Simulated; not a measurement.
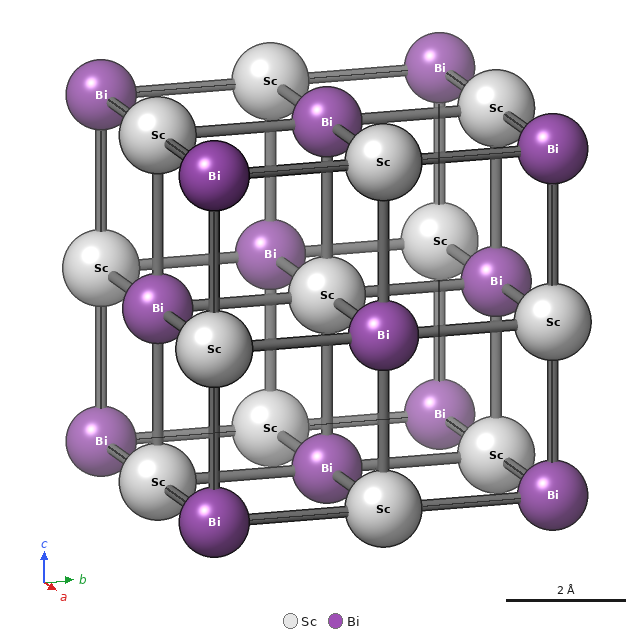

A ball-and-stick rendering, viewed slightly off an axis. The wireframe shows the conventional unit cell. Cell: a = 6.03 Å, b = 6.03 Å, c = 6.03 Å, α = 90.00°, β = 90.00°, γ = 90.00°.

The model was built from a structure listed in the Materials Project. Earlier steps of the study may have refined or changed the cell and positions. It went into a calculation with the program.

Question: What can be read from this drawing?

Answer: Chemical formula ScBi. The atoms follow space group Fm-3m (No. 225); the Bravais lattice is face-centred cubic. The structure is of the kind named rock salt (NaCl type). It has 8 atoms to the cell (4 Sc, 4 Bi). The coordination shell of Sc holds six Bi in an octahedral arrangement at about 3.0 Å. The Bi atoms are each bonded to six Sc in an octahedral arrangement at about 3.0 Å. The bonds build a three-dimensional framework.

Method used: DFT PBE, scalar-relativistic, plane waves, PAW. It ran with plane waves up to 420 eV, k-points about 0.15 Å⁻¹ apart, Gaussian smearing of 0.1 eV, no spin polarisation.

Question: How large a gap does the method give, if there is one?

Answer: A metal: bands cross the Fermi level.

Question: What does a Bader analysis give?

Answer: Sc +1.44 e; Bi -1.44 e.

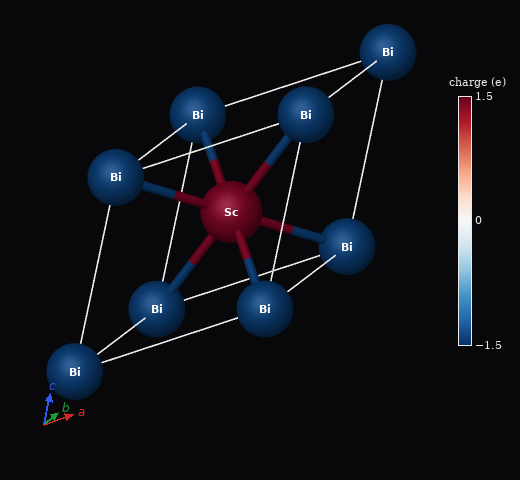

The atoms coloured by those charges. The run's cell of 2 atoms is drawn, so axes and origin can differ from the first picture.

Question: Do the forces and the stress vanish for this geometry?

Answer: Yes. All forces vanish to within 0.01 eV/Å. The pressure is 0.0 GPa, close to zero.

The PBE single point behind this (2 atoms in its input) needed 37 s of wall time on one thread of Arm Neoverse N1. The command was `dft run input.yaml --threads 1 --pin off --max-ram 2560MiB --backend cpu --events-out ev --progress --plain --runs-dir out`. The host was shared with other jobs. The program was a development build.
